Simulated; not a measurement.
## Single-point calculation of C₂₁O (part 2 of 2)

Continued. System: C₂₁O (slab, 22 atoms in the cell). Method: DFT PBE, scalar-relativistic, plane waves, PAW, PAW set soft_1, no spin polarisation; cutoff 420 eV, 4×3×1 k-mesh, Gaussian smearing of 0.1 eV. The structure derives from a Materials Project entry.

Geometry of the input (Å; fractional positions):
```
8.5437  0.0000  0.0000
-2.1359  8.6111  0.0000
0.0000  0.0000  22.7788
C  0.0782  0.9795  0.1756
C  0.5782  0.9795  0.1756
C  0.4115  0.9795  0.1756
C  0.9115  0.9795  0.1756
C  0.3231  0.9590  0.2292
C  0.8231  0.9590  0.2292
C  0.1564  0.9590  0.2292
C  0.6564  0.9590  0.2292
C  0.0669  0.9384  0.2827
C  0.5669  0.9384  0.2827
C  0.4023  0.9384  0.2827
C  0.9023  0.9384  0.2827
C  0.3111  0.9177  0.3364
C  0.8111  0.9177  0.3364
C  0.1477  0.9177  0.3364
C  0.6477  0.9177  0.3364
C  0.0474  0.8988  0.3854
C  0.5474  0.8988  0.3854
C  0.4020  0.8988  0.3854
C  0.9020  0.8988  0.3854
C  0.3644  0.8988  0.4767
O  0.5850  0.8988  0.4767
```

### Output, continued
```
--- Per-component energies (eV) ---
  E_band       = -1114.231846
  E_kinetic    = 1958.114537
  E_local      = -28628.242179  (includes V_loc(G=0)·N_el)
  E_nonlocal   = 552.004755
  E_hartree    = 13237.389866
  E_xc         = -1032.320118
  E_vxc        = -1271.213571  (∫ρ·V_xc dr)
  E_paw        = -2258.094109  (= ΣΔE_a)
  E_vpaw       = -199.782135  (= ΣTr[D̂ρ^β])
  E_aug_tail   = 0.001036  (compensation charges beyond the density's cutoff)
  E_efield     = 0.000023  (sawtooth field / dipole correction)
  E_vefield    = 0.104565  (∫n·V_field dr)
  E_ewald      = 10361.035494
  E_smearing   = -0.008438  (= −TS)
  E_closure    = 0.000000  (closes the sum)
  Σ components = -5810.119132   (vs F -5810.119132, Δ=0.00e0)
--- Forces (eV/Å), atoms counted from 1 ---
  atom   1  C     -6.74716965    -0.18089813     1.12658547
  atom   2  C     -6.70277745    -0.14551355     1.19227755
  atom   3  C      6.71530456    -0.18300758     1.19382965
  atom   4  C      6.73427248    -0.14769864     1.15463573
  atom   5  C     -0.39761864     0.17758883    -1.19155796
  atom   6  C     -0.39418536     0.16062086    -1.15143585
  atom   7  C      0.41967811     0.16831947    -1.13313398
  atom   8  C      0.49037407     0.13142140    -1.17512935
  atom   9  C      0.04599868     0.01397699    -0.01376418
  atom  10  C     -0.01633025    -0.03739667     0.06757600
  atom  11  C     -0.44272076    -0.00893072    -0.03620014
  atom  12  C     -0.02920409     0.01075800    -0.01061962
  atom  13  C      0.94679776     0.02195133    -0.95397495
  atom  14  C     -0.00843930    -0.01539410     0.15834407
  atom  15  C      0.06896480    -0.02294708     0.22220363
  atom  16  C      0.07430784     0.00783885     0.09875066
  atom  17  C     -0.11536753     0.00072559     0.04437639
  atom  18  C      5.46119583     0.17777943     2.23996640
  atom  19  C     -6.75020179    -0.04934900     4.26586864
  atom  20  C      0.14339385     0.00928415    -0.07116542
  atom  21  C      4.89031308    -0.03607254    -3.16889324
  atom  22  O     -4.38662743    -0.05298041    -2.85849183
  max |Σ_I F_I| component: 7.65e-5 eV/Å
--- Band table (eV; the first three rows and the last of 7) ---
  k-point 0: bands = ["-23.1481", "-22.0136", "-21.6077", "-21.5224", "-21.2149", "-20.1262", "-19.6682", "-18.6646", "-17.8947", "-17.8716", "-17.2709", "-16.3475", "-16.1706", "-15.8007", "-14.6725", "-13.5959", "-13.2612", "-13.0852", "-12.9092", "-12.4231", "-12.0989", "-11.5820", "-11.0838", "-10.8796", "-10.6520", "-10.5342", "-9.7765", "-9.6708", "-9.5034", "-9.3680", "-9.2701", "-9.2524", "-8.1480", "-7.9077", "-7.5964", "-7.3105", "-6.8186", "-6.3990", "-6.2833", "-6.0560", "-5.8042", "-5.7609", "-5.5880", "-5.4263", "-4.5937", "-4.2273", "-3.9788", "-3.7350", "-3.4990", "-3.3939", "-2.8135", "-2.6356", "-1.4452", "-1.2242", "-0.4219", "-0.2774", "-0.2071", "-0.0531", "0.8698", "0.9241", "1.3015", "1.8700", "1.9876", "2.0232", "2.0892", "2.1218", "2.2174"]
  k-point 1: bands = ["-23.1481", "-22.0136", "-21.6077", "-21.5224", "-21.2150", "-20.1262", "-19.6682", "-18.6646", "-17.8947", "-17.8716", "-17.2709", "-16.3475", "-16.1706", "-15.8007", "-14.6725", "-13.5959", "-13.2612", "-13.0852", "-12.9092", "-12.4231", "-12.0989", "-11.5820", "-11.0839", "-10.8796", "-10.6520", "-10.5342", "-9.7765", "-9.6708", "-9.5035", "-9.3680", "-9.2702", "-9.2525", "-8.1480", "-7.9077", "-7.5964", "-7.3104", "-6.8188", "-6.3989", "-6.2834", "-6.0561", "-5.8040", "-5.7609", "-5.5880", "-5.4263", "-4.5936", "-4.2276", "-3.9788", "-3.7349", "-3.4990", "-3.3939", "-2.8135", "-2.6357", "-1.4452", "-1.2241", "-0.4214", "-0.2774", "-0.2073", "0.2604", "0.8696", "1.0934", "1.2208", "1.5286", "1.8691", "1.9604", "2.1159", "2.1906", "2.2076"]
  k-point 2: bands = ["-23.0641", "-22.3614", "-21.7270", "-21.1471", "-20.9160", "-20.4589", "-19.1760", "-18.9326", "-18.4614", "-17.9683", "-17.2735", "-16.2260", "-15.5818", "-15.4143", "-14.8114", "-14.0777", "-13.3743", "-13.1388", "-12.8463", "-12.3364", "-12.2294", "-11.2657", "-11.1571", "-11.0561", "-10.9761", "-10.2524", "-10.1105", "-9.6864", "-9.5021", "-9.3069", "-9.2021", "-8.5432", "-8.2922", "-8.1746", "-7.2807", "-7.1178", "-6.7036", "-6.4755", "-6.2564", "-6.2084", "-6.0675", "-5.8175", "-5.7247", "-5.5476", "-4.8450", "-4.3450", "-4.0654", "-3.7303", "-3.4906", "-2.8724", "-2.7266", "-1.9514", "-1.3311", "-1.2677", "-0.8017", "-0.5134", "-0.3189", "0.0852", "0.9099", "1.0675", "1.1774", "1.4381", "1.4641", "2.0022", "2.0950", "2.1276", "2.1635"]
  k-point 6: bands = ["-22.8818", "-22.6984", "-21.7286", "-20.9674", "-20.8930", "-19.9267", "-19.9107", "-18.6598", "-18.4468", "-17.9782", "-17.9648", "-15.4949", "-15.2471", "-14.9237", "-14.8116", "-14.4156", "-14.3871", "-13.3034", "-12.2131", "-12.1878", "-12.0049", "-11.8702", "-11.2703", "-11.2578", "-10.7075", "-10.5869", "-9.8585", "-9.7462", "-9.3319", "-9.2743", "-9.0027", "-8.8045", "-8.2292", "-7.3937", "-7.3297", "-7.2276", "-6.9154", "-6.5675", "-6.4491", "-6.1361", "-5.8168", "-5.7563", "-5.7372", "-5.7059", "-5.6370", "-4.0682", "-3.9147", "-3.9010", "-3.5933", "-2.9186", "-1.7809", "-1.7455", "-1.3230", "-1.0028", "-0.9352", "-0.5449", "-0.4803", "-0.3379", "0.5738", "1.0331", "1.2542", "1.5368", "1.8404", "1.8914", "2.0598", "2.1220", "2.2081"]
```

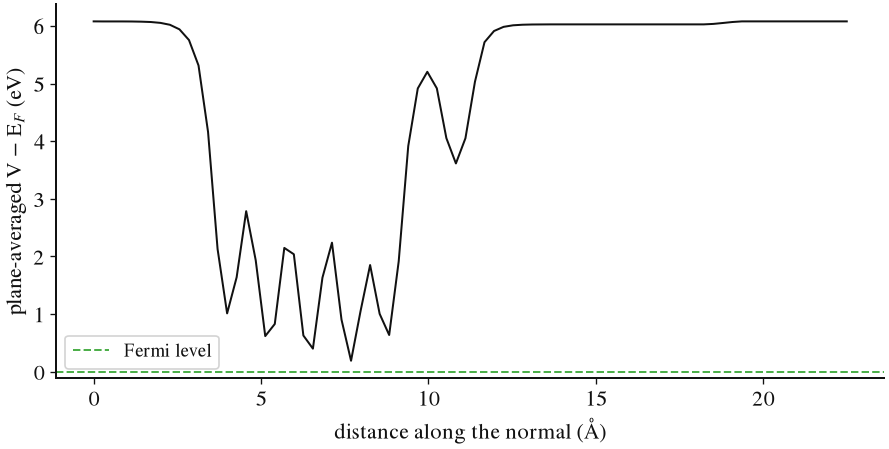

Figure 1. Plane average of the electrostatic potential energy of an electron across the cell, from the Fermi level. The vacuum level lies 6.03 eV above the Fermi level on the upper side and 6.08 eV on the lower.

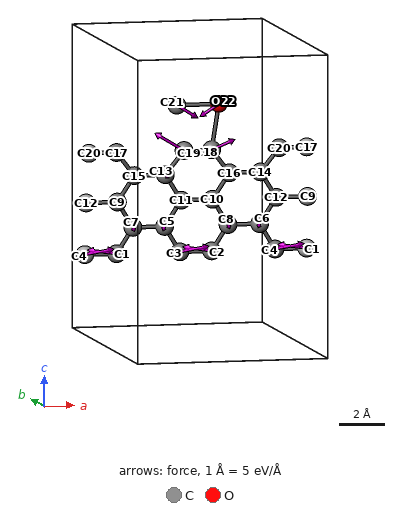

Figure 2. Forces on the atoms as pink arrows (ball-and-stick view of the cell of the calculation, with the vacuum cut short, seen slightly off an axis; neighbours outside the cell are drawn fainter; atoms are numbered from 1 in the order of the input); the smallest are left out. The largest act on C19 (7.99 eV/Å); C1 (6.84 eV/Å); C4 (6.83 eV/Å); C3 (6.82 eV/Å), among others. The geometry is not a stationary point of this energy.

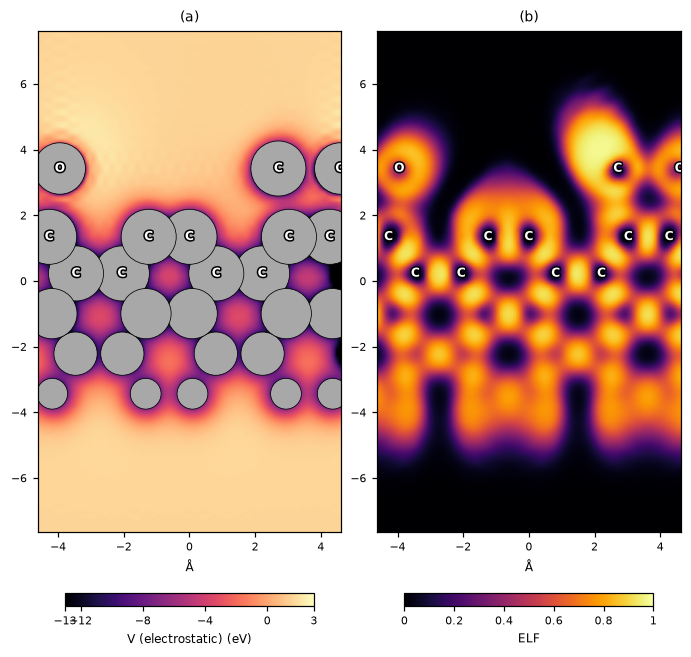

Figure 3. (a) electrostatic potential energy of an electron; (b) electron localisation function on the (010) plane of the calculation cell, a cut from vacuum to vacuum. Grey discs, where drawn, cover atomic cores. C–C (1.24 Å): the ELF peaks at about 0.90 between the atoms (inside overlapping PAW spheres, so only a guide) (a double or triple bond). The plotted fields are those of the smooth pseudo-waves, so they aren't physical inside the PAW spheres.

### Summary

```tsv
quantity	value
outcome	converged
electrons treated	90
free energy	−5810.1191 eV
vacuum level above the Fermi level, top face	6.03 eV
vacuum level above the Fermi level, bottom face	6.08 eV
Fermi energy	−4.481 eV
gap on the k-point mesh	0.25 eV
work function (upper face)	6.03 eV
largest force (length of the vector)	7.985 eV/Å
wall time	61 s (CPU time 2 min)
peak memory	1.9 GiB
```

### Remarks

Warnings of the run: the exchange-correlation potential is rough where the density is thin.

Hardware used: 2 threads of Arm Neoverse V2. The host was shared, and the program was a development build.
